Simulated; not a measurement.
## Run report: Ir16O, geometry relaxation (part 1 of 3)

The run: geometry relaxation of Ir16O (slab, 17 atoms in the cell). Method and program: DFT PBE+D3(BJ), scalar-relativistic, plane waves, PAW, no spin polarisation.

The structure derives from an entry of the Crystallography Open Database. The input holds or restrains some coordinates. Figures and captions count atoms from 1; the log counts them from 0 in places.

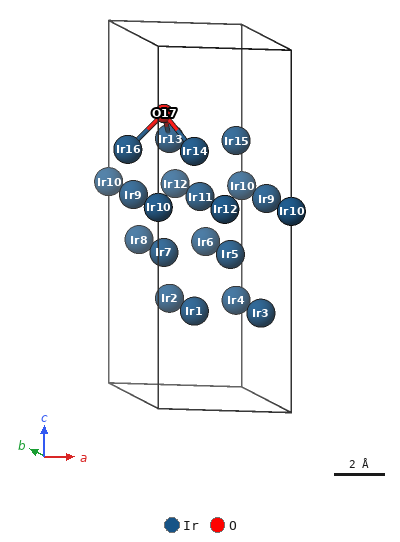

Figure 1. The starting structure (ball-and-stick view of the cell of the calculation, with the vacuum cut short, seen slightly off an axis; atoms are numbered from 1 in the order of the input). An atom can appear more than once, as a periodic image.

Input
```yaml
crystal:
  lattice:
    - [5.4313533143, 0.0, 0.0]
    - [-2.7156766571, 4.7036899471, 0.0]
    - [0.0, 0.0, 25.6520221164]
  atoms:
    - { symbol: Ir, position: [0.3333333333, 0.1666666667, 0.331357893] }
    - { symbol: Ir, position: [0.3333333333, 0.6666666667, 0.331357893] }
    - { symbol: Ir, position: [0.8333333333, 0.1666666667, 0.331357893] }
    - { symbol: Ir, position: [0.8333333333, 0.6666666667, 0.331357893] }
    - { symbol: Ir, position: [0.6666666667, 0.3333333333, 0.41779711] }
    - { symbol: Ir, position: [0.6666666667, 0.8333333333, 0.41779711] }
    - { symbol: Ir, position: [0.1666666667, 0.3333333333, 0.41779711] }
    - { symbol: Ir, position: [0.1666666667, 0.8333333333, 0.41779711] }
    - { symbol: Ir, position: [0.0, 0.5, 0.5030025083] }
    - { symbol: Ir, position: [0.0, 0.0, 0.5030025083] }
    - { symbol: Ir, position: [0.5, 0.5, 0.5030025083] }
    - { symbol: Ir, position: [0.5, 0.0, 0.5030025083] }
    - { symbol: Ir, position: [0.3333333333, 0.6666666667, 0.5883005966] }
    - { symbol: Ir, position: [0.3333333333, 0.1666666667, 0.5883005966] }
    - { symbol: Ir, position: [0.8333333333, 0.6666666667, 0.5883005966] }
    - { symbol: Ir, position: [0.8333333333, 0.1666666667, 0.5883005966] }
    - { symbol: O, position: [0.1666666667, 0.3333333333, 0.6413178595] }
basis:
  ecutwfc: 420
kpoints:
  mp_grid: { grid: [6, 6, 1] }
hamiltonian:
  xc: pbe
  dispersion: d3bj
scf:
  occupations: { method: gaussian, width: 0.1 }
output:
  forces: true
  eigenvalues: true
  write_density: true
  write_potential: true
  elf: true
  volumetric_format: npy
relax:
  adjacent_minimum: "off"
  f_tol: 0.03
  max_steps: 70
  constraints: [{ sites: [0, 1, 2, 3, 4, 5, 6, 7] }]
efield:
  axis: 3
  dipole_correction: true
```

Run as:
```bash
dft run input.yaml --threads 4 --pin off --max-ram 10240MiB --backend cpu --events-out ev --progress --plain --runs-dir out
```

The program's output
```
Engine: dft, x86_64-unknown-linux-gnu
Pseudopotentials: kind: paw
Pseudopotential: Ir, paw, valence charge 17, recommended cutoff 420 eV (normal), Ir.paw
Pseudopotential: O, paw, valence charge 6, recommended cutoff 420 eV (normal), O.paw
Functional definition: PBE
  parameter kappa = 0.804
  parameter beta = 0.06672455060314922
  exchange = pbe_x(kappa = kappa, mu = beta*pi^2/3)
  correlation = pbe_c(beta = beta)
Crystal: 17 atoms, lattice volume = 655.343 Å³
Basis set: ecut = 420 eV, 12763 PW (Γ), exchange–correlation on 80×80×360 points (8 copies of the dense FFT grid, shifted against one another)
Bands: 167, of which v1, the nominal top of the filled ones, is band 139 counted from 1 (138 counted from 0)
Symmetry: 6 space group operations
Space group: P3m1 (ITA 156), of the structure as read, at distance tolerance 8.7e-5 Å
k-points: 7 of 36 (time reversal used)
Non-local potential: Ir, projectors of the file, l = 0: 3, l = 1: 2, l = 2: 2, l = 3: 1
Non-local potential: O, projectors of the file, l = 0: 2, l = 1: 2, l = 2: 1
PAW form: soft (Blöchl's): semilocal exchange-correlation on the pseudo side does not see the compensation charge
PAW one-centre angular grid: Ir, 590 points (default); XC on 64 Gauss nodes
PAW one-centre angular grid: O, 110 points (default); XC on 64 Gauss nodes
Initial density: superposition of atomic densities (neutral atoms: chi_scale 0, normalization atom), corrected by the library's trained network
Initial wavefunctions: pseudopotential atomic-orbital guess
Functional: x = pbe(κ = 0.804, μ = 0.2195149727645171), c = pbe(β = 0.06672455060314922)
SCF iter   1: F=—  HF=-191533.219596 eV  |F-HF|=—  |Δ(HF+E_count)|=         —  Δρ=7.18e-3  dr2=1.18e0  ethr=1.77e-3  p=-0.055 e·Å  D=-1.52e-2 V/Å  ΔV_dip=0.39 eV  dr2_dipole=3.81e-2  V_vac-E_F(+/−)=5.58/5.19 eV  ⟨swp⟩=8.3  Hψ=5349  notcnv=0  defer=12
efield: sawtooth ramp at fractional position 0.9363 (placed from the atoms, in the widest stretch of the axis that holds none; the zero of the levels goes with the place), width 0.1000; the density the first Hamiltonian is built on has a dipole p = -0.055 e·Å; the dipole correction subtracts the counter field D = -1.52e-2 V/Å, which shifts the + side's vacuum level by +0.39 eV against the − side's; the planar-averaged density in the ramp window peaks in size at 2.6e-5 e/Å³
preconditioner: auto → LDOS  [metal: Δε(μ)=0.051 eV  Ē_g=6.501 eV  σ=0.100 eV  W_gap=0.28  n_scr=126 (ndim 8)  ℏωp=17.8 eV  f_vac=0.591  D(μ)=17.96/eV (n_scr^D=108)  β→1.0]
SCF iter   2: F=—  HF=-191533.205460 eV  |F-HF|=—  |Δ(HF+E_count)|=   1.41e-2  Δρ=3.26e-3  dr2=9.76e-2  ethr=4.23e-4  p=-0.043 e·Å  D=-1.17e-2 V/Å  ΔV_dip=0.30 eV  dr2_dipole=5.10e-3  V_vac-E_F(+/−)=5.77/5.47 eV  ⟨swp⟩=1.7  Hψ=1723  notcnv=0  defer=59
SCF iter   3: F=—  HF=-191533.192544 eV  |F-HF|=—  |Δ(HF+E_count)|=   1.29e-2  Δρ=1.09e-3  dr2=1.73e-2  ethr=3.51e-5  p=-0.042 e·Å  D=-1.16e-2 V/Å  ΔV_dip=0.30 eV  dr2_dipole=7.52e-5  V_vac-E_F(+/−)=5.76/5.46 eV  ⟨swp⟩=2.6  Hψ=1734  notcnv=0  defer=59
SCF iter   4: F=—  HF=-191533.190767 eV  |F-HF|=—  |Δ(HF+E_count)|=   1.78e-3  Δρ=3.08e-4  dr2=1.88e-3  ethr=6.24e-6  p=-0.042 e·Å  D=-1.17e-2 V/Å  ΔV_dip=0.30 eV  dr2_dipole=1.28e-5  V_vac-E_F(+/−)=5.77/5.47 eV  ⟨swp⟩=3.0  Hψ=2104  notcnv=0  defer=48
SCF iter   5: F=—  HF=-191533.190541 eV  |F-HF|=—  |Δ(HF+E_count)|=   2.26e-4  Δρ=9.65e-5  dr2=1.89e-4  ethr=6.75e-7  p=-0.042 e·Å  D=-1.16e-2 V/Å  ΔV_dip=0.30 eV  dr2_dipole=3.21e-5  V_vac-E_F(+/−)=5.77/5.47 eV  ⟨swp⟩=2.1  Hψ=1633  notcnv=0  defer=48
SCF iter   6: F=—  HF=-191533.190572 eV  |F-HF|=—  |Δ(HF+E_count)|=   3.06e-5  Δρ=3.58e-5  dr2=2.95e-5  ethr=6.78e-8  p=-0.042 e·Å  D=-1.15e-2 V/Å  ΔV_dip=0.29 eV  dr2_dipole=6.51e-6  V_vac-E_F(+/−)=5.77/5.47 eV  ⟨swp⟩=2.1  Hψ=1580  notcnv=0  defer=48
SCF iter   7: F=-191533.190574 eV  HF=-191533.190577 eV  |F-HF|=2.44e-6  |Δ(HF+E_count)|=   4.96e-6  Δρ=1.45e-5  dr2=3.58e-6  ethr=8.09e-9  p=-0.042 e·Å  D=-1.15e-2 V/Å  ΔV_dip=0.29 eV  dr2_dipole=3.94e-7  V_vac-E_F(+/−)=5.77/5.47 eV  ⟨swp⟩=24.6  Hψ=12264  notcnv=0
SCF 1 converged in 7 iterations: F = -191533.190574 eV  dr2 = 3.58e-6
  greatest PAW one-centre occupation: 1.000 electrons in one spin orbital (limit 2), on the Ir atom at site 11 (counted from 0), in its partial waves of l = 0
relax step   1: F+E_penalty+E_count = -191533.19057409 eV  Δ(F+E_penalty+E_count) = +0.000e0 eV  max|allowed force component| = 5.213e-1 eV/Å  Δτ_max = 0.0000 Å  (7 SCF iters, dr2 threshold 2.25e-5 eV, accepted)
Initial density: handed on by an earlier stage of this run
Initial wavefunctions: those handed on with the density
iter 1 solved again at ethr=2.08e-4 eV; its pass at ethr=3.10e-3 eV (dr2=5.79e-1 eV) is discarded
SCF iter   1: F=—  HF=-191533.274768 eV  |F-HF|=—  |Δ(HF+E_count)|=         —  Δρ=6.40e-3  dr2=6.81e-1  ethr=2.08e-4  p=-0.042 e·Å  D=-1.15e-2 V/Å  ΔV_dip=0.29 eV  dr2_dipole=2.11e-1  V_vac-E_F(+/−)=5.79/5.49 eV  ⟨swp⟩=2.0  Hψ=4146  notcnv=0  defer=95
efield: sawtooth ramp at fractional position 0.9363 (handed on by an earlier solve), width 0.1000; the density the first Hamiltonian is built on has a dipole p = -0.042 e·Å; the dipole correction subtracts the counter field D = -1.15e-2 V/Å, which shifts the + side's vacuum level by +0.29 eV against the − side's; the planar-averaged density in the ramp window peaks in size at 1.9e-6 e/Å³
eigensolver tolerance schedule calibrated: the retry pair's looser diagonalisation under-reported the residual by θ = 0.15 (0.13/decade); ethr = c·dr2/N_el runs at the constant in force after the calibration composes with the one it found (an armed cap, an earlier calibration), c = 6.1e-2
preconditioner: auto → LDOS  [metal: Δε(μ)=0.026 eV  Ē_g=6.459 eV  σ=0.100 eV  W_gap=0.14  n_scr=126 (ndim 8)  ℏωp=17.8 eV  f_vac=0.589  D(μ)=18.12/eV (n_scr^D=108)  β→1.0]
SCF iter   2: F=—  HF=-191533.268135 eV  |F-HF|=—  |Δ(HF+E_count)|=   6.63e-3  Δρ=2.80e-3  dr2=9.67e-2  ethr=1.49e-4  p=-0.053 e·Å  D=-1.46e-2 V/Å  ΔV_dip=0.37 eV  dr2_dipole=9.09e-4  V_vac-E_F(+/−)=5.83/5.46 eV  ⟨swp⟩=2.0  Hψ=1657  notcnv=0  defer=95
SCF iter   3: F=—  HF=-191533.262910 eV  |F-HF|=—  |Δ(HF+E_count)|=   5.23e-3  Δρ=1.86e-3  dr2=6.31e-2  ethr=2.12e-5  p=-0.037 e·Å  D=-1.03e-2 V/Å  ΔV_dip=0.26 eV  dr2_dipole=1.28e-3  V_vac-E_F(+/−)=5.74/5.47 eV  ⟨swp⟩=2.9  Hψ=2274  notcnv=0  defer=95
SCF iter   4: F=—  HF=-191533.248879 eV  |F-HF|=—  |Δ(HF+E_count)|=   1.40e-2  Δρ=8.08e-4  dr2=7.53e-3  ethr=1.38e-5  p=-0.040 e·Å  D=-1.11e-2 V/Å  ΔV_dip=0.28 eV  dr2_dipole=3.91e-4  V_vac-E_F(+/−)=5.75/5.47 eV  ⟨swp⟩=2.4  Hψ=1785  notcnv=0  defer=95
SCF iter   5: F=—  HF=-191533.248057 eV  |F-HF|=—  |Δ(HF+E_count)|=   8.22e-4  Δρ=2.14e-4  dr2=7.65e-4  ethr=1.65e-6  p=-0.042 e·Å  D=-1.16e-2 V/Å  ΔV_dip=0.30 eV  dr2_dipole=5.61e-5  V_vac-E_F(+/−)=5.76/5.47 eV  ⟨swp⟩=2.9  Hψ=2093  notcnv=0  defer=96
SCF iter   6: F=—  HF=-191533.247934 eV  |F-HF|=—  |Δ(HF+E_count)|=   1.23e-4  Δρ=5.95e-5  dr2=5.50e-5  ethr=1.67e-7  p=-0.042 e·Å  D=-1.16e-2 V/Å  ΔV_dip=0.30 eV  dr2_dipole=6.03e-6  V_vac-E_F(+/−)=5.77/5.47 eV  ⟨swp⟩=2.9  Hψ=2124  notcnv=0  defer=96
SCF iter   7: F=-191533.247948 eV  HF=-191533.247948 eV  |F-HF|=1.48e-7  |Δ(HF+E_count)|=   1.36e-5  Δρ=1.81e-5  dr2=2.83e-6  ethr=3.72e-9  p=-0.042 e·Å  D=-1.16e-2 V/Å  ΔV_dip=0.30 eV  dr2_dipole=8.91e-8  V_vac-E_F(+/−)=5.76/5.47 eV  ⟨swp⟩=23.1  Hψ=12423  notcnv=0
SCF 2 converged in 7 iterations: F = -191533.247948 eV  dr2 = 2.83e-6
  Residual-converged pass: ⟨swp⟩=1.0  Hψ=1197  notcnv=0  max |occ|·‖R‖ = 6.9e-9 eV (tolerance 1.0e-8 eV)  dr2=2.83e-6  dr2_onsite=5.50e-8  max |Δocc| = 3.0e-11
  greatest PAW one-centre occupation: 1.000 electrons in one spin orbital (limit 2), on the Ir atom at site 6 (counted from 0), in its partial waves of l = 0
relax step   2: F+E_penalty+E_count = -191533.24794799 eV  Δ(F+E_penalty+E_count) = -5.737e-2 eV  max|allowed force component| = 5.256e-1 eV/Å  Δτ_max = 0.1019 Å  (7 SCF iters, dr2 threshold 1.70e-5 eV, accepted)
SCF iter   1: F=—  HF=-191533.292543 eV  |F-HF|=—  |Δ(HF+E_count)|=         —  Δρ=3.88e-3  dr2=1.86e-1  ethr=6.63e-4  p=-0.042 e·Å  D=-1.16e-2 V/Å  ΔV_dip=0.30 eV  dr2_dipole=5.90e-2  V_vac-E_F(+/−)=5.76/5.46 eV  ⟨swp⟩=2.4  Hψ=2046  notcnv=0  defer=100
efield: sawtooth ramp at fractional position 0.9363 (handed on by an earlier solve), width 0.1000; the density the first Hamiltonian is built on has a dipole p = -0.042 e·Å; the dipole correction subtracts the counter field D = -1.16e-2 V/Å, which shifts the + side's vacuum level by +0.30 eV against the − side's; the planar-averaged density in the ramp window peaks in size at 2.1e-6 e/Å³
preconditioner: auto → LDOS  [metal: Δε(μ)=0.037 eV  Ē_g=6.503 eV  σ=0.100 eV  W_gap=0.21  n_scr=126 (ndim 8)  ℏωp=17.8 eV  f_vac=0.591  D(μ)=17.62/eV (n_scr^D=108)  β→1.0]
SCF iter   2: F=—  HF=-191533.285996 eV  |F-HF|=—  |Δ(HF+E_count)|=   6.55e-3  Δρ=1.91e-3  dr2=2.58e-2  ethr=6.68e-5  p=-0.027 e·Å  D=-7.49e-3 V/Å  ΔV_dip=0.19 eV  dr2_dipole=1.47e-3  V_vac-E_F(+/−)=5.66/5.47 eV  ⟨swp⟩=2.0  Hψ=1925  notcnv=0  defer=101
SCF iter   3: F=—  HF=-191533.283475 eV  |F-HF|=—  |Δ(HF+E_count)|=   2.52e-3  Δρ=8.60e-4  dr2=6.34e-3  ethr=9.28e-6  p=-0.034 e·Å  D=-9.44e-3 V/Å  ΔV_dip=0.24 eV  dr2_dipole=5.64e-5  V_vac-E_F(+/−)=5.71/5.46 eV  ⟨swp⟩=3.0  Hψ=1841  notcnv=0  defer=101
SCF iter   4: F=—  HF=-191533.282795 eV  |F-HF|=—  |Δ(HF+E_count)|=   6.80e-4  Δρ=3.73e-4  dr2=8.20e-4  ethr=2.28e-6  p=-0.033 e·Å  D=-9.22e-3 V/Å  ΔV_dip=0.24 eV  dr2_dipole=1.22e-5  V_vac-E_F(+/−)=5.70/5.47 eV  ⟨swp⟩=2.9  Hψ=1806  notcnv=0  defer=101
SCF iter   5: F=—  HF=-191533.282654 eV  |F-HF|=—  |Δ(HF+E_count)|=   1.41e-4  Δρ=1.16e-4  dr2=9.03e-5  ethr=2.95e-7  p=-0.033 e·Å  D=-9.10e-3 V/Å  ΔV_dip=0.23 eV  dr2_dipole=4.87e-6  V_vac-E_F(+/−)=5.70/5.47 eV  ⟨swp⟩=2.9  Hψ=1722  notcnv=0  defer=101
SCF iter   6: F=-191533.282651 eV  HF=-191533.282654 eV  |F-HF|=2.98e-6  |Δ(HF+E_count)|=   2.37e-7  Δρ=2.07e-5  dr2=6.30e-6  ethr=6.21e-9  p=-0.033 e·Å  D=-9.00e-3 V/Å  ΔV_dip=0.23 eV  dr2_dipole=5.61e-7  V_vac-E_F(+/−)=5.70/5.47 eV  ⟨swp⟩=23.7  Hψ=14012  notcnv=0
SCF 3 converged in 6 iterations: F = -191533.282651 eV  dr2 = 6.30e-6
relax step   3: F+E_penalty+E_count = -191533.28265121 eV  Δ(F+E_penalty+E_count) = -3.470e-2 eV  max|allowed force component| = 2.372e-1 eV/Å  Δτ_max = 0.0705 Å  (6 SCF iters, dr2 threshold 1.73e-5 eV, accepted)
SCF iter   1: F=—  HF=-191533.292167 eV  |F-HF|=—  |Δ(HF+E_count)|=         —  Δρ=1.94e-3  dr2=2.87e-2  ethr=1.50e-4  p=-0.033 e·Å  D=-9.00e-3 V/Å  ΔV_dip=0.23 eV  dr2_dipole=6.18e-3  V_vac-E_F(+/−)=5.69/5.46 eV  ⟨swp⟩=2.0  Hψ=2017  notcnv=0  defer=98
efield: sawtooth ramp at fractional position 0.9363 (handed on by an earlier solve), width 0.1000; the density the first Hamiltonian is built on has a dipole p = -0.033 e·Å; the dipole correction subtracts the counter field D = -9.00e-3 V/Å, which shifts the + side's vacuum level by +0.23 eV against the − side's; the planar-averaged density in the ramp window peaks in size at 1.8e-6 e/Å³
preconditioner: auto → LDOS  [metal: Δε(μ)=0.034 eV  Ē_g=6.505 eV  σ=0.100 eV  W_gap=0.19  n_scr=126 (ndim 8)  ℏωp=17.8 eV  f_vac=0.591  D(μ)=16.66/eV (n_scr^D=94)  β→1.0]
SCF iter   2: F=—  HF=-191533.291540 eV  |F-HF|=—  |Δ(HF+E_count)|=   6.27e-4  Δρ=1.06e-3  dr2=1.22e-2  ethr=1.03e-5  p=-0.026 e·Å  D=-7.25e-3 V/Å  ΔV_dip=0.19 eV  dr2_dipole=1.04e-3  V_vac-E_F(+/−)=5.65/5.47 eV  ⟨swp⟩=3.0  Hψ=2350  notcnv=0  defer=99
SCF iter   3: F=—  HF=-191533.289469 eV  |F-HF|=—  |Δ(HF+E_count)|=   2.07e-3  Δρ=3.70e-4  dr2=2.49e-3  ethr=4.39e-6  p=-0.026 e·Å  D=-7.26e-3 V/Å  ΔV_dip=0.19 eV  dr2_dipole=7.23e-5  V_vac-E_F(+/−)=5.65/5.46 eV  ⟨swp⟩=2.1  Hψ=1750  notcnv=0  defer=99
SCF iter   4: F=—  HF=-191533.289696 eV  |F-HF|=—  |Δ(HF+E_count)|=   2.27e-4  Δρ=1.43e-4  dr2=1.66e-4  ethr=8.96e-7  p=-0.027 e·Å  D=-7.41e-3 V/Å  ΔV_dip=0.19 eV  dr2_dipole=9.29e-6  V_vac-E_F(+/−)=5.66/5.47 eV  ⟨swp⟩=3.0  Hψ=1920  notcnv=0  defer=99
SCF iter   5: F=—  HF=-191533.289678 eV  |F-HF|=—  |Δ(HF+E_count)|=   1.83e-5  Δρ=3.72e-5  dr2=2.18e-5  ethr=5.96e-8  p=-0.027 e·Å  D=-7.35e-3 V/Å  ΔV_dip=0.19 eV  dr2_dipole=2.10e-6  V_vac-E_F(+/−)=5.65/5.47 eV  ⟨swp⟩=2.6  Hψ=1963  notcnv=0  defer=99
SCF iter   6: F=-191533.289682 eV  HF=-191533.289681 eV  |F-HF|=1.14e-6  |Δ(HF+E_count)|=   3.12e-6  Δρ=1.70e-5  dr2=2.84e-6  ethr=4.12e-9  p=-0.027 e·Å  D=-7.33e-3 V/Å  ΔV_dip=0.19 eV  dr2_dipole=1.15e-7  V_vac-E_F(+/−)=5.65/5.47 eV  ⟨swp⟩=21.7  Hψ=11959  notcnv=0
SCF 4 converged in 6 iterations: F = -191533.289682 eV  dr2 = 2.84e-6
relax step   4: F+E_penalty+E_count = -191533.28968176 eV  Δ(F+E_penalty+E_count) = -7.031e-3 eV  max|allowed force component| = 1.354e-1 eV/Å  Δτ_max = 0.0307 Å  (6 SCF iters, dr2 threshold 1.15e-5 eV, accepted)
```

Cost: the PBE+D3(BJ) relaxation behind this (17 atoms in its input) took 88 s on 4 threads of Intel Xeon Platinum 8488C (Sapphire Rapids), with a peak memory of 2.5 GiB. The host was shared with other jobs. The program was a development build.
